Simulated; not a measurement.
# Searching the electronic states of NbSnS2, part 2 of 2

Is NbSnS2 magnetic at this level, in which order, and do all starts find it? Single-point runs from several starts follow. We look at NbSnS2: its deposited structure (space group P6_3/mmc), with 8 atoms per cell. Source: COD entry 1524323.

DFT PBE, PAW, plane waves, scalar-relativistic.

## 6. Parallel moments scaled by 0.03, plain SCF

Contents of input.yaml:

```yaml
crystal:
  lattice:
    - [3.32400067, 0.0, 0.0]
    - [-1.66200034, 2.87866903, 0.0]
    - [0.0, 0.0, 17.37]
  atoms:
    - { symbol: S, position: [0.0, 0.0, 0.16] }
    - { symbol: S, position: [0.0, 0.0, 0.66] }
    - { symbol: S, position: [0.0, 0.0, 0.34] }
    - { symbol: S, position: [0.0, 0.0, 0.84] }
    - { symbol: Nb, position: [0.33333333, 0.66666667, 0.25], spin: 0.03 }
    - { symbol: Nb, position: [0.66666667, 0.33333333, 0.75], spin: 0.03 }
    - { symbol: Sn, position: [0.0, 0.0, 0.0] }
    - { symbol: Sn, position: [0.0, 0.0, 0.5] }
magnetization:
  spin_polarized: true
hamiltonian:
  xc: pbe
  pseudopotentials: { kind: paw }
basis:
  ecutwfc: 420
kpoints:
  mp_grid: { grid: [6, 6, 1] }
scf:
  occupations: { method: fermi_dirac, width: 0.03 }
  lower_state_search: "off"
output:
  forces: true
  stress: true
```

Log, shortened:

```text
[... 25 lines as in an earlier run ...]
Starting moments: Σ|m| = 0.06 μB on 2 of 8 sites
[... 2 lines as in an earlier run ...]
SCF iter   1: F=—  HF=-24773.210518 eV  |F-HF|=—  |Δ(HF+E_count)|=         —  Δρ=2.44e-2 (↑2.39e-2 ↓2.44e-2)  dr2=3.40e1  dr2_m=4.69e-4  M=0.014 μB ∫|m|=0.021 μB  β_m=0.30  ethr=3.10e-3  ⟨swp⟩=7.7  Hψ=2670  notcnv=0
[...]
[... 1 line as in an earlier run ...]
[...]
[... 1 line as in an earlier run ...]
[...]
spin-set hold released at iteration 9 (site moments contracting): the magnetisation degrees of freedom join the quasi-Newton model from the next iteration; the mixer history was flushed
[...]
SCF iter  17: F=-24768.464668 eV  HF=-24768.464668 eV  |F-HF|=3.64e-11  |Δ(HF+E_count)|=   1.19e-9  Δρ=1.82e-7 (↑1.82e-7 ↓1.53e-7)  dr2=4.47e-11  dr2_m=3.86e-11  M=0.000 μB ∫|m|=0.000 μB  ethr=1.00e-12  ⟨swp⟩=1.0  Hψ=1868  notcnv=0
WARN: the starting moments were not kept: the SCF closed with an absolute magnetisation of 6.4e-5 μB, where they sum to 0.06 μB in size (2 sites). That is at most 0.1 of that sum. Measured as dr2_m measures the in/out step, that magnetisation stands 1.3e-10 eV from none, at or under the [...]
SCF converged after 17 iterations
Magnetization: 0.0001 μB (39.0000 up, 39.0000 down)
Absolute magnetization: 0.0001 μB (∫|ρ↑−ρ↓|, with the PAW one-centre terms)
Spin contamination: 0.0000 ħ² per cell (⟨S²⟩ above its minimum at these occupations)
[...]
Free energy (F): -24768.464668 eV
[...]
E sigma→0 (E₀):  -24768.456390 eV
Entropy (-TS):   -0.016556 eV (-2.069 meV/atom)
Fermi energy:    10.633022 eV
[... 30 lines left out: energy terms, forces, stress ...]
```

Run time: 4.2 s. Hardware: 2 threads of an x86-64 CPU, shared host; peak memory 0.57 GiB.

This is the state of step 2 again (non-magnetic), after 17 iterations.

## 7. Moments +- scaled by 0.65, plain SCF

Changes to input.yaml since step 6:

```diff
@@ -10,4 +10,4 @@
     - { symbol: S, position: [0.0, 0.0, 0.84] }
-    - { symbol: Nb, position: [0.33333333, 0.66666667, 0.25], spin: 0.03 }
-    - { symbol: Nb, position: [0.66666667, 0.33333333, 0.75], spin: 0.03 }
+    - { symbol: Nb, position: [0.33333333, 0.66666667, 0.25], spin: 0.65 }
+    - { symbol: Nb, position: [0.66666667, 0.33333333, 0.75], spin: -0.65 }
     - { symbol: Sn, position: [0.0, 0.0, 0.0] }
```

Log, shortened:

```text
[... 25 lines as in an earlier run ...]
Starting moments: Σ|m| = 1.3 μB on 2 of 8 sites
Starting magnetic order: antiferromagnet; an inversion exchanges its spin sublattices: spin-degenerate at every k-point
[... 2 lines as in an earlier run ...]
SCF iter   1: F=—  HF=-24773.099321 eV  |F-HF|=—  |Δ(HF+E_count)|=         —  Δρ=2.69e-2 (↑2.69e-2 ↓2.69e-2)  dr2=3.28e1  dr2_m=2.32e-1  M=0.000 μB ∫|m|=0.423 μB  β_m=0.30  ethr=3.10e-3  ⟨swp⟩=7.4  Hψ=2685  notcnv=0
[...]
[... 1 line as in an earlier run ...]
[...]
spin-set hold released at iteration 8 (site moments contracting): the magnetisation degrees of freedom join the quasi-Newton model from the next iteration; the mixer history was flushed
[...]
SCF iter  16: F=-24768.464668 eV  HF=-24768.464668 eV  |F-HF|=1.64e-10  |Δ(HF+E_count)|=  6.18e-10  Δρ=1.06e-7 (↑1.04e-7 ↓1.06e-7)  dr2=2.94e-10  dr2_m=1.11e-12  M=-0.000 μB ∫|m|=0.000 μB  ethr=4.75e-12  ⟨swp⟩=1.0  Hψ=1557  notcnv=0
WARN: the starting moments were not kept: the SCF closed with an absolute magnetisation of 2.4e-6 μB, where they sum to 1.3 μB in size (2 sites). That is at most 0.1 of that sum. Measured as dr2_m measures the in/out step, that magnetisation stands 2.9e-13 eV from none, at or under the [...]
SCF converged after 16 iterations
Magnetization: -0.0000 μB (39.0000 up, 39.0000 down)
Absolute magnetization: 0.0000 μB (∫|ρ↑−ρ↓|, with the PAW one-centre terms)
Spin contamination: 0.0000 ħ² per cell (⟨S²⟩ above its minimum at these occupations)
[...]
Free energy (F): -24768.464668 eV
[...]
E sigma→0 (E₀):  -24768.456390 eV
Entropy (-TS):   -0.016556 eV (-2.070 meV/atom)
Fermi energy:    10.633022 eV
[... 30 lines left out: energy terms, forces, stress ...]
```

Run time: 5.7 s. Hardware: 2 threads of an x86-64 CPU, shared host; peak memory 0.53 GiB.

The run ends in the same state as step 2 (non-magnetic); it took 16 iterations.

## 8. A moment on one site alone, plain SCF

Changes to input.yaml since step 7:

```diff
@@ -10,4 +10,4 @@
     - { symbol: S, position: [0.0, 0.0, 0.84] }
-    - { symbol: Nb, position: [0.33333333, 0.66666667, 0.25], spin: 0.65 }
-    - { symbol: Nb, position: [0.66666667, 0.33333333, 0.75], spin: -0.65 }
+    - { symbol: Nb, position: [0.33333333, 0.66666667, 0.25], spin: 1.0 }
+    - { symbol: Nb, position: [0.66666667, 0.33333333, 0.75] }
     - { symbol: Sn, position: [0.0, 0.0, 0.0] }
```

Log, shortened:

```text
[... 15 lines as in an earlier run ...]
Magnetic group: BNS 187.209 (UNI 1439), of the structure as read, at distance tolerance 5.5e-5 Å
[... 9 lines as in an earlier run ...]
Starting moments: Σ|m| = 1 μB on 1 of 8 sites
[... 2 lines as in an earlier run ...]
SCF iter   1: F=—  HF=-24773.082771 eV  |F-HF|=—  |Δ(HF+E_count)|=         —  Δρ=3.08e-2 (↑2.37e-2 ↓3.08e-2)  dr2=3.37e1  dr2_m=2.70e-1  M=0.231 μB ∫|m|=0.387 μB  β_m=0.30  ethr=3.10e-3  ⟨swp⟩=7.7  Hψ=2685  notcnv=0
[...]
[... 1 line as in an earlier run ...]
[...]
spin-set hold released at iteration 8 (site moments contracting): the magnetisation degrees of freedom join the quasi-Newton model from the next iteration; the mixer history was flushed
[...]
SCF iter  18: F=-24768.464668 eV  HF=-24768.464668 eV  |F-HF|=4.73e-11  |Δ(HF+E_count)|=  8.55e-10  Δρ=1.55e-7 (↑1.43e-7 ↓1.55e-7)  dr2=1.75e-10  dr2_m=2.43e-11  M=0.000 μB ∫|m|=0.000 μB  ethr=1.57e-12  ⟨swp⟩=1.0  Hψ=1714  notcnv=0
WARN: the starting moments were not kept: the SCF closed with an absolute magnetisation of 4.5e-5 μB, where they sum to 1 μB in size (1 site). That is at most 0.1 of that sum. Measured as dr2_m measures the in/out step, that magnetisation stands 6.6e-11 eV from none, at or under the [...]
SCF converged after 18 iterations
Magnetization: 0.0000 μB (39.0000 up, 39.0000 down)
Absolute magnetization: 0.0000 μB (∫|ρ↑−ρ↓|, with the PAW one-centre terms)
Spin contamination: 0.0000 ħ² per cell (⟨S²⟩ above its minimum at these occupations)
[...]
Free energy (F): -24768.464668 eV
[...]
E sigma→0 (E₀):  -24768.456390 eV
Entropy (-TS):   -0.016556 eV (-2.069 meV/atom)
Fermi energy:    10.633020 eV
[... 30 lines left out: energy terms, forces, stress ...]
```

Wall time 7.9 s (2 threads of an x86-64 CPU, shared host); peak memory 0.52 GiB.

Nothing new: the 18 iterations lead to the state found in step 2 (non-magnetic).

## 9. Parallel moments, Broyden mixing, no switch to direct minimisation

Changes to input.yaml since step 8:

```diff
@@ -11,3 +11,3 @@
     - { symbol: Nb, position: [0.33333333, 0.66666667, 0.25], spin: 1.0 }
-    - { symbol: Nb, position: [0.66666667, 0.33333333, 0.75] }
+    - { symbol: Nb, position: [0.66666667, 0.33333333, 0.75], spin: 1.0 }
     - { symbol: Sn, position: [0.0, 0.0, 0.0] }
@@ -26,2 +26,4 @@
   lower_state_search: "off"
+  algorithm: density_mixing
+  mixing: { algorithm: broyden, beta: 0.3 }
 output:
```

Log, shortened:

```text
[... 25 lines as in an earlier run ...]
Starting moments: Σ|m| = 2 μB on 2 of 8 sites
[... 2 lines as in an earlier run ...]
SCF iter   1: F=—  HF=-24772.957509 eV  |F-HF|=—  |Δ(HF+E_count)|=         —  Δρ=3.63e-2 (↑2.31e-2 ↓3.63e-2)  dr2=3.29e1  dr2_m=5.43e-1  M=0.353 μB ∫|m|=0.671 μB  β_m=0.30  ethr=3.10e-3  ⟨swp⟩=7.8  Hψ=2676  notcnv=0
[... 2 lines as in an earlier run ...]
[...]
spin-set hold released at iteration 7 (site moments contracting): the magnetisation degrees of freedom join the quasi-Newton model from the next iteration; the mixer history was flushed
[...]
SCF iter  18: F=-24768.464668 eV  HF=-24768.464668 eV  |F-HF|=3.49e-10  |Δ(HF+E_count)|=  2.66e-10  Δρ=2.21e-7 (↑2.07e-7 ↓2.21e-7)  dr2=2.25e-10  dr2_m=3.79e-11  M=0.000 μB ∫|m|=0.000 μB  ethr=1.49e-12  ⟨swp⟩=1.0  Hψ=1421  notcnv=0
WARN: the starting moments were not kept: the SCF closed with an absolute magnetisation of 4.9e-5 μB, where they sum to 2 μB in size (2 sites). That is at most 0.1 of that sum. Measured as dr2_m measures the in/out step, that magnetisation stands 8.1e-11 eV from none, at or under the [...]
this state was not tested for a lower state beside it, because the mixer in use, unlike msr1, does not test its closes by its own steps (another_mixer; see scf.mixing.algorithm and scf.lower_state_search)
SCF converged after 18 iterations
Magnetization: 0.0000 μB (39.0000 up, 39.0000 down)
Absolute magnetization: 0.0000 μB (∫|ρ↑−ρ↓|, with the PAW one-centre terms)
Spin contamination: 0.0000 ħ² per cell (⟨S²⟩ above its minimum at these occupations)
[...]
Free energy (F): -24768.464668 eV
[...]
E sigma→0 (E₀):  -24768.456390 eV
Entropy (-TS):   -0.016556 eV (-2.070 meV/atom)
Fermi energy:    10.633022 eV
[... 30 lines left out: energy terms, forces, stress ...]
```

Wall time 4.5 s (2 threads of an x86-64 CPU, shared host); peak memory 0.57 GiB.

The run ends in the same state as step 2 (non-magnetic); it took 18 iterations.

## 10. Parallel moments, spin not held back in the first iterations, no switch to direct minimisation

Changes to input.yaml since step 9:

```diff
@@ -27,3 +27,3 @@
   algorithm: density_mixing
-  mixing: { algorithm: broyden, beta: 0.3 }
+  mixing: { spin_hold: "off" }
 output:
```

Log, shortened:

```text
[... 25 lines as in an earlier run ...]
Starting moments: Σ|m| = 2 μB on 2 of 8 sites
[... 2 lines as in an earlier run ...]
SCF iter   1: F=—  HF=-24772.957509 eV  |F-HF|=—  |Δ(HF+E_count)|=         —  Δρ=3.63e-2 (↑2.31e-2 ↓3.63e-2)  dr2=3.29e1  dr2_m=5.43e-1  M=0.353 μB ∫|m|=0.671 μB  β_m=0.30  ethr=3.10e-3  ⟨swp⟩=7.8  Hψ=2676  notcnv=0
[... 2 lines as in an earlier run ...]
[...]
SCF iter  14: F=-24768.464668 eV  HF=-24768.464668 eV  |F-HF|=1.46e-11  |Δ(HF+E_count)|=   1.22e-9  Δρ=8.36e-8 (↑8.36e-8 ↓7.62e-8)  dr2=1.24e-11  dr2_m=8.53e-12  M=0.000 μB ∫|m|=0.000 μB  ethr=3.39e-12  ⟨swp⟩=1.0  Hψ=1625  notcnv=0
WARN: the starting moments were not kept: the SCF closed with an absolute magnetisation of 3.0e-5 μB, where they sum to 2 μB in size (2 sites). That is at most 0.1 of that sum. Measured as dr2_m measures the in/out step, that magnetisation stands 2.9e-11 eV from none, at or under the [...]
SCF converged after 14 iterations
Magnetization: 0.0000 μB (39.0000 up, 39.0000 down)
Absolute magnetization: 0.0000 μB (∫|ρ↑−ρ↓|, with the PAW one-centre terms)
Spin contamination: 0.0000 ħ² per cell (⟨S²⟩ above its minimum at these occupations)
[...]
Free energy (F): -24768.464668 eV
[...]
E sigma→0 (E₀):  -24768.456390 eV
Entropy (-TS):   -0.016556 eV (-2.069 meV/atom)
Fermi energy:    10.633023 eV
[... 30 lines left out: energy terms, forces, stress ...]
```

Run time: 4.5 s. Hardware: 2 threads of an x86-64 CPU, shared host; peak memory 0.57 GiB.

The run ends in the same state as step 2 (non-magnetic); it took 14 iterations.

## 11. Comparing the starts

```csv
step,iterations,state,moments of Nb5 Nb6 (μB),total (μB),gap (eV),pressure (GPa),above lowest (meV/atom)
2,17,1,0.00 0.00,0.00,none,1.8,0.0
3,16,1,0.00 0.00,0.00,none,1.8,0.0
4,7,1,0.00 0.00,0.00,none,1.8,0.0
5,13,1,0.00 0.00,0.00,none,1.8,0.0
6,17,1,0.00 0.00,0.00,none,1.8,0.0
7,16,1,0.00 0.00,0.00,none,1.8,0.0
8,18,1,0.00 0.00,0.00,none,1.8,0.0
9,18,1,0.00 0.00,0.00,none,1.8,0.0
10,14,1,0.00 0.00,0.00,none,1.8,0.0
```

States are numbered from the lowest. Starts by step: 2 parallel moments, plain SCF; 3 opposed moments +-, plain SCF; 4 no spin polarisation; 5 spin on, no moments given (the program may seed its own), plain SCF; 6 parallel moments scaled by 0.03, plain SCF; 7 moments +- scaled by 0.65, plain SCF; 8 a moment on one site alone, plain SCF; 9 parallel moments, Broyden mixing, no switch to direct minimisation; 10 parallel moments, spin not held back in the first iterations, no switch to direct minimisation.

The 9 runs of this session took 41 s in all, from 1.4 s to 7.9 s each.

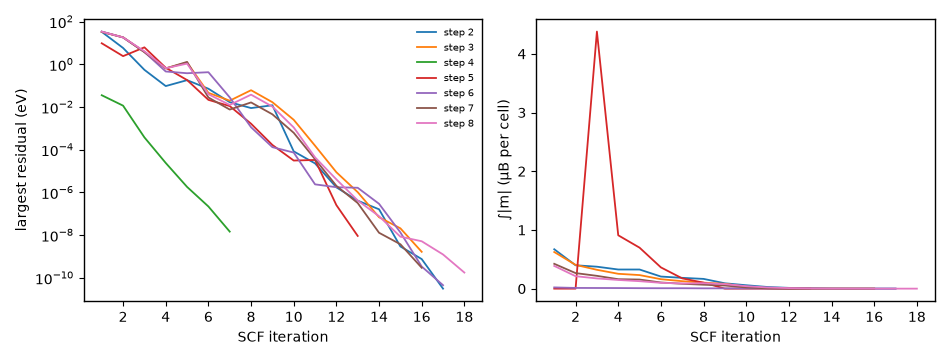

Residual and absolute moment along the iterations (7 of the 9 runs).

## 12. Summary of results

This closing draws on all 2 parts.

```
                      quantity                    value
               distinct states  1 from 9 converged runs
lowest state from plain starts             non-magnetic
                  total moment         0.00 μB per cell
             gap on the k-mesh                     none
                      pressure                  1.8 GPa
                 largest force               0.121 eV/Å
```

In words: 9 runs converged, all to one state. Spin polarisation gains nothing here: every starting moment dies out. A lower state than any found can't be excluded.
